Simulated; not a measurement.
**Run report: CdI₂, single-point calculation**

System: CdI₂ (3 atoms in the cell).
Method: DFT r2SCAN, scalar-relativistic, plane waves, PAW, no spin polarisation.

The structure derives from an entry of the Crystallography Open Database. It belongs to a series of runs on one base structure; here: states of the whole zone by energy, transport at constant relaxation time. Figures and captions count atoms from 1; the log counts them from 0 in places.

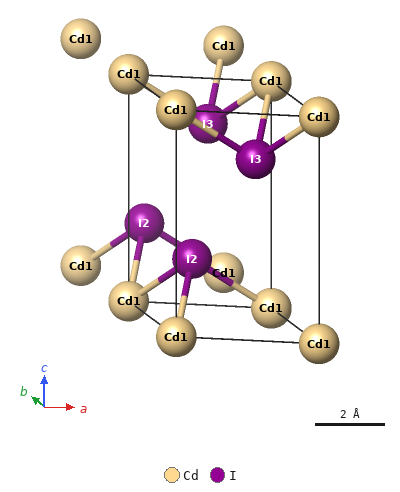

Figure 1. The input geometry (ball-and-stick view of the cell of the calculation, repeated 1 × 2 × 1, seen slightly off an axis; atoms are numbered from 1 in the order of the input). An atom can appear more than once, as a periodic image.

Input file:
```yaml
crystal:
  lattice:
    - [4.2439990371, 0.0, 0.0]
    - [-2.1219995185, 3.6754109797, 0.0]
    - [0.0, 0.0, 6.858999713]
  atoms:
    - { symbol: Cd, position: [0.0, 0.0, 0.0] }
    - { symbol: I, position: [0.3333333333, 0.6666666667, 0.2492] }
    - { symbol: I, position: [0.6666666667, 0.3333333333, 0.7508] }
basis:
  ecutwfc: 500
  ecutrho_ratio: 4
kpoints:
  mp_grid: { grid: [10, 10, 6] }
hamiltonian:
  xc: r2scan
scf:
  occupations: { method: gaussian, width: 0.05 }
output:
  forces: true
  stress: true
  eigenvalues: true
  states_by_energy: { minimum_broadening: 0.05 }
```

Run on 4 threads of Intel Xeon (Sapphire Rapids), 32 GiB of memory available, shared host.

Run as:
```bash
dft run input.yaml --threads 4 --pin off --max-ram 9216MiB --backend cpu --events-out ev --progress --plain --runs-dir out
```

The program's output:
```
Engine: dft, x86_64-unknown-linux-gnu
Pseudopotentials: kind: paw
Pseudopotential: Cd, paw, valence charge 20, recommended cutoff 500 eV (meta_gga), Cd.paw
Pseudopotential: I, paw, valence charge 17, recommended cutoff 500 eV (meta_gga), I.paw
Functional definition: r2SCAN
  parameter k0 = 0.174
  parameter k1 = 0.065
  parameter a1 = 4.9479
  exchange = r2scan_x(k0 = k0, k1 = k1, a1 = a1)
  correlation = r2scan_c
Crystal: 3 atoms, lattice volume = 106.990 Å³
Basis set: ecut = 500 eV, 2731 PW (Γ), exchange–correlation on 128×128×216 points (64 copies of the dense FFT grid, shifted against one another)
Bands: 33, of which v1, the nominal top of the filled ones, is band 27 counted from 1 (26 counted from 0)
Symmetry: 12 space group operations
Space group: P-3m1 (ITA 164), of the structure as read, at distance tolerance 4.7e-5 Å
k-points: 72 of 600
Non-local potential: Cd, projectors of the file, l = 0: 3, l = 1: 2, l = 2: 2, l = 3: 1
Non-local potential: I, projectors of the file, l = 0: 2, l = 1: 2, l = 2: 2, l = 3: 2
PAW form: soft (Blöchl's): semilocal exchange-correlation on the pseudo side does not see the compensation charge
PAW frozen core: Cd, regenerated for the run's functional (the file was generated under x = pbe(κ = 0.804, μ = 0.2195149727645171), c = pbe(β = 0.06672455060314922))
PAW frozen core: I, regenerated for the run's functional (the file was generated under x = pbe(κ = 0.804, μ = 0.2195149727645171), c = pbe(β = 0.06672455060314922))
PAW one-centre angular grid: Cd, 590 points (default); XC on 160 Gauss nodes
PAW one-centre angular grid: I, 590 points (default); XC on 160 Gauss nodes
Initial density: superposition of atomic densities (neutral atoms: chi_scale 0, normalization atom), corrected by the library's trained network
Initial wavefunctions: pseudopotential atomic-orbital guess
Functional: x = r2scan, c = r2scan; τ floored in thin density (d = 2e-4 eV/Å³)
SCF iter   1: F=—  HF=-23326.380862 eV  |F-HF|=—  |Δ(HF+E_count)|=         —  Δρ=4.32e-3  dr2=1.62e-2  dr2_τ=1.47e-2  ethr=1.77e-3  ⟨swp⟩=7.8  Hψ=11068  notcnv=0  defer=29
preconditioner: auto → Resta (q_TF=auto, 2.434 Å⁻¹)  ε∞=3.2  [insulator: Δε(μ)=2.827 eV  Ē_g=12.319 eV  σ=0.050 eV  W_gap=1.00  n_scr=22 (ndim 8)  ℏωp=18.3 eV  f_vac=0.137  D(μ)=0.00/eV (n_scr^D=0)  ε∞_Penn≈3.2]
SCF iter   2: F=—  HF=-23326.389845 eV  |F-HF|=—  |Δ(HF+E_count)|=   8.98e-3  Δρ=2.34e-3  dr2=3.83e-3  dr2_τ=5.48e-4  ethr=3.00e-5  ⟨swp⟩=2.0  Hψ=4132  notcnv=0  defer=93
SCF iter   3: F=—  HF=-23326.391239 eV  |F-HF|=—  |Δ(HF+E_count)|=   1.39e-3  Δρ=4.82e-4  dr2=2.85e-4  dr2_τ=1.01e-5  ethr=7.10e-6  ⟨swp⟩=2.7  Hψ=3991  notcnv=0  defer=93
SCF iter   4: F=—  HF=-23326.391305 eV  |F-HF|=—  |Δ(HF+E_count)|=   6.60e-5  Δρ=8.95e-5  dr2=6.83e-6  dr2_τ=5.78e-7  ethr=5.27e-7  ⟨swp⟩=2.7  Hψ=3976  notcnv=0  defer=93
SCF iter   5: F=—  HF=-23326.391315 eV  |F-HF|=—  |Δ(HF+E_count)|=   1.01e-5  Δρ=3.27e-5  dr2=9.89e-7  dr2_τ=4.68e-8  ethr=1.26e-8  ⟨swp⟩=2.0  Hψ=3907  notcnv=0  defer=93
SCF iter   6: F=-23326.391315 eV  HF=-23326.391315 eV  |F-HF|=1.82e-9  |Δ(HF+E_count)|=   7.13e-7  Δρ=8.26e-6  dr2=5.97e-8  dr2_τ=2.48e-9  ethr=1.85e-10  ⟨swp⟩=10.5  Hψ=12828  notcnv=0
SCF 1 converged in 6 iterations: F = -23326.391315 eV  dr2 = 5.97e-8
  greatest PAW one-centre occupation: 1.002 electrons in one spin orbital (limit 2), on the Cd atom at site 0 (counted from 0), in its partial waves of l = 1
```

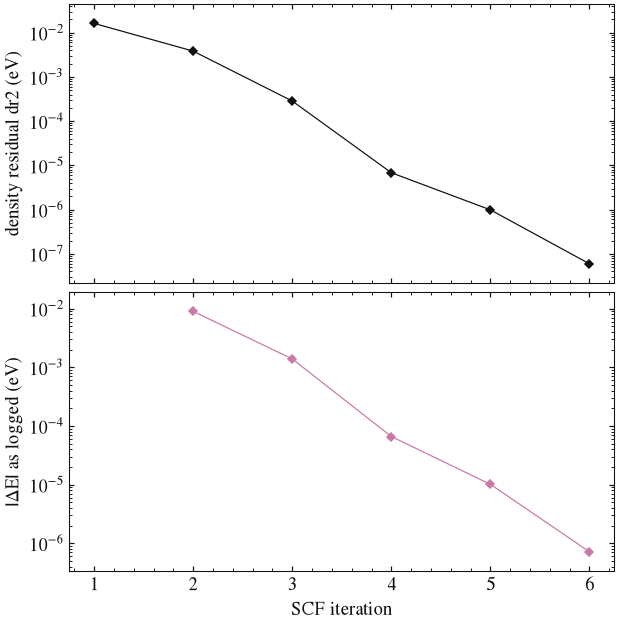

Figure 2. Convergence of the self-consistent field: density residual dr2 and size of the energy change against the SCF iteration. The residual falls at every step.

```
NSCF: frozen V_eff on 8 k-points
SCF converged after 6 iterations
Free energy (F): -23326.391315 eV
Harris-Foulkes:  -23326.391315 eV  (|F-HF|=1.82e-9)
Internal energy: -23326.391315 eV  (E = F + TS)
E sigma→0 (E₀):  -23326.391315 eV
Fermi energy:    7.345975 eV
--- Per-component energies (eV) ---
  E_band       = -1312.184371
  E_kinetic    = 882.641373
  E_local      = -8377.065294  (includes V_loc(G=0)·N_el)
  E_nonlocal   = -145.605967
  E_hartree    = 4118.217468
  E_xc         = -409.631234
  E_vxc        = -523.952879  (∫ρ·V_xc dr)
  E_paw        = -13784.544556  (= ΣΔE_a)
  E_vpaw       = -1417.893354  (= ΣTr[D̂ρ^β])
  E_aug_tail   = -0.000050  (compensation charges beyond the density's cutoff)
  E_vtau       = 33.265577  (kinetic-family band-sum trace: ∫τ·v_τ [+ j·A + Jᵃ·Aᵃ] dr)
  E_ewald      = -5609.984390
  E_core_change = -0.418665  (= ΣΔE_core)
  E_smearing   = -0.000000  (= −TS)
  E_closure    = 0.000000  (closes the sum)
  Σ components = -23326.391315   (vs F -23326.391315, Δ=0.00e0)
--- Forces (eV/Å), atoms counted from 1 ---
  atom   1  Cd     0.00000000     0.00000000     0.00000000
  atom   2  I      0.00000000    -0.00000000     0.05144401
  atom   3  I      0.00000000     0.00000000    -0.05144401
  max |Σ_I F_I| component: 6.94e-18 eV/Å
--- Stress (GPa, compression-positive) ---
        1.076957      -0.000000       0.000000
       -0.000000       1.076957      -0.000000
        0.000000      -0.000000       1.186110
  P = ⅓ Tr σ = 1.1133 GPa (11.133 kbar)
--- Band table (eV; the first three rows and the last of 72) ---
  k-point 0: bands = ["-98.3724", "-58.5408", "-58.5408", "-58.5350", "-38.7133", "-38.7133", "-38.7133", "-38.7133", "-38.7001", "-38.7001", "-38.6995", "-38.6995", "-38.6934", "-38.6931", "-6.5474", "-5.7972", "-1.9734", "-1.9734", "-1.8474", "-1.7685", "-1.7685", "2.1840", "5.6122", "5.6122", "5.7637", "5.7637", "5.7961", "9.0338", "10.9712", "12.8403", "12.8403", "14.9376", "15.7071"]
  k-point 1: bands = ["-98.3724", "-58.5408", "-58.5408", "-58.5350", "-38.7133", "-38.7133", "-38.7133", "-38.7133", "-38.7001", "-38.7001", "-38.6995", "-38.6995", "-38.6934", "-38.6931", "-6.5136", "-5.8445", "-1.9733", "-1.9733", "-1.8446", "-1.7685", "-1.7685", "2.3317", "5.4473", "5.5660", "5.5660", "5.8153", "5.8153", "9.3278", "10.9965", "12.7832", "12.7832", "14.9189", "15.2885"]
  k-point 2: bands = ["-98.3724", "-58.5408", "-58.5408", "-58.5350", "-38.7133", "-38.7133", "-38.7133", "-38.7133", "-38.7000", "-38.7000", "-38.6996", "-38.6996", "-38.6933", "-38.6932", "-6.4275", "-5.9574", "-1.9732", "-1.9732", "-1.8394", "-1.7686", "-1.7686", "2.7163", "4.7487", "5.5083", "5.5083", "5.8838", "5.8838", "9.8483", "11.0402", "12.6775", "12.6775", "14.5702", "15.0444"]
  k-point 71: bands = ["-98.3723", "-58.5410", "-58.5409", "-58.5350", "-38.7130", "-38.7129", "-38.7128", "-38.7128", "-38.7000", "-38.6999", "-38.6999", "-38.6998", "-38.6928", "-38.6928", "-5.7915", "-5.7751", "-1.8149", "-1.8028", "-1.7503", "-1.7222", "-1.6854", "2.2499", "3.1616", "3.3134", "3.7508", "5.6028", "5.6694", "9.8022", "12.0128", "12.1731", "13.6596", "14.1958", "15.2755"]
```

Key numbers:

- outcome: converged
- space group (tolerance 0.01 Å): P-3m1 (164)
- electrons treated: 54
- free energy: −23326.3913 eV
- Fermi energy: 7.346 eV
- gap on the k-point mesh: 2.84 eV
- pressure: 1.11 GPa
- largest force (length of the vector): 0.051 eV/Å
- wall time: 5.8 min (CPU time 21 min)
- peak memory: 2 GiB
